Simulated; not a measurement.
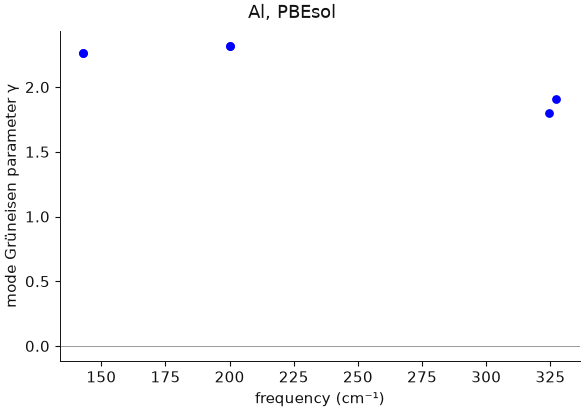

Plotted: mode Grüneisen parameters against frequency for Al, space group Fm-3m (No. 225).

Structure:
```xyz
1
Lattice="0.0000 2.0082 2.0082 2.0082 0.0000 2.0082 2.0082 2.0082 0.0000" Properties=species:S:1:pos:R:3 pbc="T T T"
Al    0.0000    0.0000    0.0000
```

Calculation: mode Grüneisen parameters, minus d ln(frequency) over d ln(volume), from cells at 0.98 and 1.02 times the rest volume with shape and atoms relaxed, modes matched by rank; plane waves with PAW datasets, Γ-centred k mesh. Level: PBEsol, no spin polarisation.

- wave cutoff: 420 eV
- k mesh: 20×20×20
- occupations: Fermi–Dirac
- smearing width: 0.15 eV
- phonon method: linear response
- q mesh: 2×2×2

### What range do the mode Grüneisen parameters cover, and does any mode soften under pressure?

They run from 1.80 to 2.32; none is negative, so every mode shown stiffens under compression.

Caveats: levels loosely converged; metal sensitive to the k mesh.

Wall times: PBEsol single point (2 runs), 2 to 2.1 s each; PBEsol cell relaxation, 7.2 s; PBEsol phonon run (3 runs), 37 to 38 s each. They ran on one thread of Intel Xeon Platinum 8175M (Skylake/Cascade Lake). Each time covers all that its run computed. The hosts were shared, and the program was a development build.
